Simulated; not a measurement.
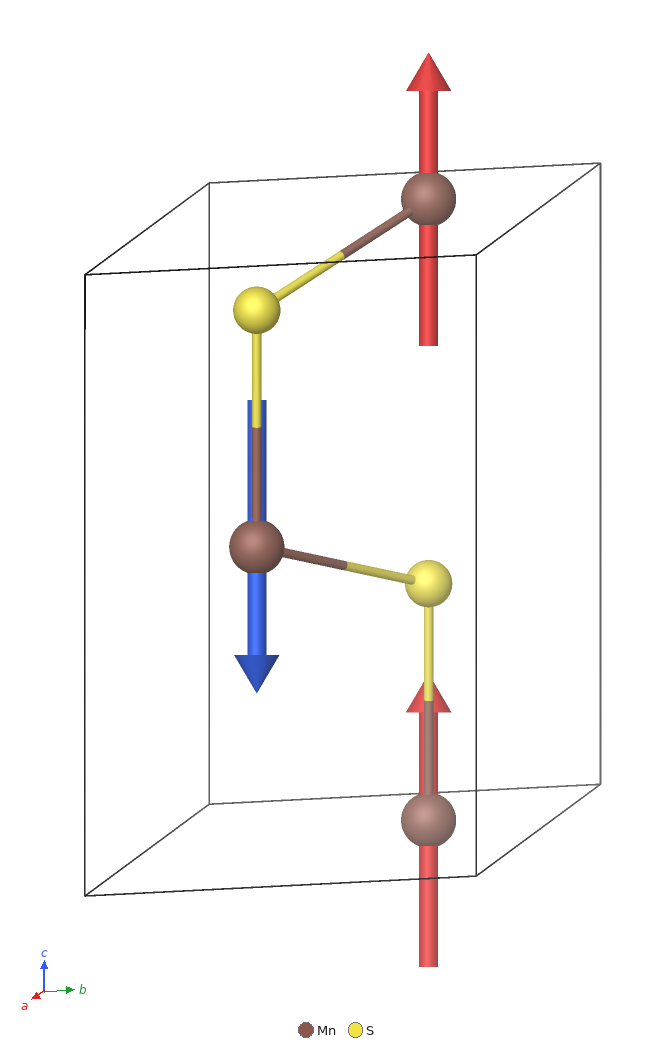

A ball-and-stick rendering, viewed slightly off an axis. The parallelepiped is the simulation cell. Arrows are the site magnetic moments above 0.25 μB (those induced on non-metal atoms are left out); longer means larger, and red and blue are up and down (without spin-orbit coupling the axis itself is arbitrary).

This is the state reached for MnS. Results below were computed with an electronic-structure code, DFT PBE, scalar-relativistic, plane waves, PAW; the settings were 420 eV cutoff, k-point mesh 8×8×4, Gaussian smearing of 0.05 eV, collinear spins.

> Read the magnetic state from the picture.

Antiferromagnetic (within this cell). Site moments: 1 Mn +4.0 μB and 1 Mn −4.0 μB. The net spin moment of the whole cell is 0.0 μB.

The model was built from a structure as deposited in the Crystallography Open Database. Earlier steps of the study, as a rule a relaxation of our own, may have changed the cell and positions, so they can lie some per cent off the listed ones. The program was used for an electronic-structure calculation on it.

The run behind this (4 atoms in its input, 2 SCF iterations) took 2.8 min of wall time on 4 threads of Intel Xeon Platinum 8488C (Sapphire Rapids), with a peak memory of 2.9 GiB. The host was shared with other jobs. The program was a development build.
